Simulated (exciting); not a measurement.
## LaMg: 7 runs along one coordinate

System: LaMg (Pm-3m, 2 atoms in the cell).
Method: Kohn-Sham DFT of a periodic cell, PBEsol, all-electron LAPW+lo, shipped species files, no spin polarisation (exciting sodium).

The 7 runs differ only in the geometry, by an even scaling of the cell at fixed fractional positions. The structure derives from an entry of the Crystallography Open Database.

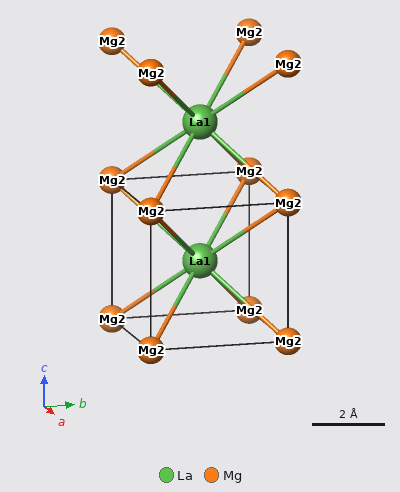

Figure 1. The structure of run 4 (ball-and-stick view of the cell of the calculation, repeated 1 × 1 × 2, seen slightly off an axis; atoms are numbered from 1 in the order of the input). An atom can appear more than once, as a periodic image.

### Input of run 4
```
<input>
  <title>LaMg</title>
  <structure speciespath="./" tshift="false">
    <crystal scale="1">
      <basevect>7.492764084141 0.000000000000 0.000000000000</basevect>
      <basevect>0.000000000000 7.492764084141 0.000000000000</basevect>
      <basevect>0.000000000000 0.000000000000 7.492764084141</basevect>
    </crystal>
    <species speciesfile="La.xml" rmt="2.3">
      <atom coord="0.500000000000 0.500000000000 0.500000000000"/>
    </species>
    <species speciesfile="Mg.xml" rmt="2">
      <atom coord="0.000000000000 0.000000000000 0.000000000000"/>
    </species>
  </structure>
  <groundstate do="fromscratch" ngridk="7 7 7" rgkmax="8.3" gmaxvr="14" lmaxapw="10" lmaxmat="10" lmaxvr="8" xctype="GGA_PBE_SOL" stype="Fermi Dirac" swidth="0.00183747" nempty="16" ValenceRelativity="iora*" epsengy="1e-05" epspot="1e-05" maxscl="60" tforce="true" outputlevel="normal"/>
</input>
```

Command:
```bash
OMP_NUM_THREADS=1 exciting_smp
```

Lattice vectors (Å) and fractional positions of run 4:
```
   3.965000    0.000000    0.000000
   0.000000    3.965000    0.000000
   0.000000    0.000000    3.965000
La  0.500000  0.500000  0.500000
Mg  0.000000  0.000000  0.000000
```

Run 2 has the same physical settings and fractional positions; its lattice vectors (Å) are:
```
   3.911412    0.000000    0.000000
   0.000000    3.911412    0.000000
   0.000000    0.000000    3.911412
```

### Results, with one run withheld

```tsv
run	volume per atom (Å³)	free energy per atom, from the lowest run given (meV)
1	29.297	1.62
2	29.921	?
3	30.544	0.00
4	31.167	3.51
5	31.791	9.49
6	32.414	17.77
7	33.037	28.41
```

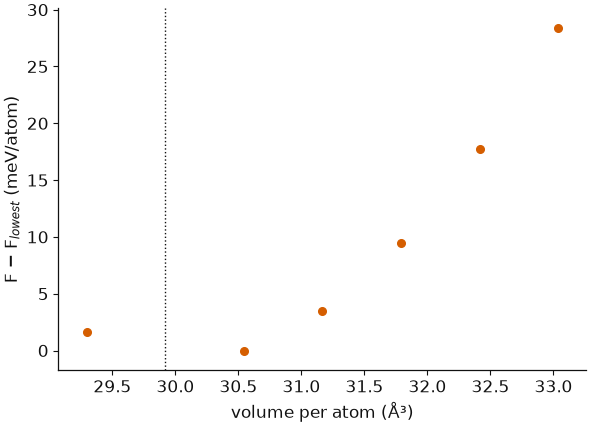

Figure 2. Free energy per atom of the runs given; the dotted line marks run 2.

Estimate the energy of run 2 from the others.

A cubic polynomial in V^(−2/3) (the Birch–Murnaghan form), fitted to the 6 runs given, misses them by at most 0.06 meV per atom. With x = V^(−2/3) − 0.10061 Å⁻², it reads F = 4.8447 − 4066.7 x + 7.5375e+05 x² − 5.2364e+06 x³ (meV per atom). At run 2 it gives −0.65 meV per atom, and the run itself gives −0.71. The fit has its minimum at 30.081 Å³ per atom, where V d²F/dV² gives 35.9 GPa: the bulk modulus at this level, since symmetry fixes the shape and the positions.

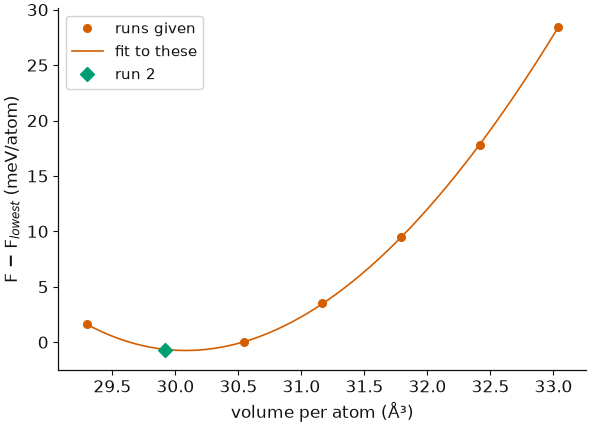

Figure 3. The fit and the withheld run.

### Some lines of the output (run 2)
```
[...]
 DOS at Fermi energy (states/Ha/cell)       :        92.33345998
 Absolute change in total energy   (target) :  0.162411E-03  ( 0.100000E-04)
 Total energy                               :     -8694.30408629
 Fermi energy                               :         0.25856265
 DOS at Fermi energy (states/Ha/cell)       :        92.33352060
 Absolute change in total energy   (target) :  0.513041E-04  ( 0.100000E-04)
 Total energy                               :     -8694.30409232
 DOS at Fermi energy (states/Ha/cell)       :        92.33346116
 Absolute change in total energy   (target) :  0.602432E-05  ( 0.100000E-04)
 Total energy                               :     -8694.30409078
 DOS at Fermi energy (states/Ha/cell)       :        92.33347146
 Absolute change in total energy   (target) :  0.153605E-05  ( 0.100000E-04)
 Total energy                               :     -8694.30409015
 DOS at Fermi energy (states/Ha/cell)       :        92.33346823
```

Wall times with 2 atoms in the input: PBEsol equation of state (6 runs), 59 to 79 s each; PBEsol single point, 71 s. They ran on one thread of Intel Xeon 6975P-C (Granite Rapids). This isn't a like-for-like benchmark. The hosts were shared, so the times are rough.
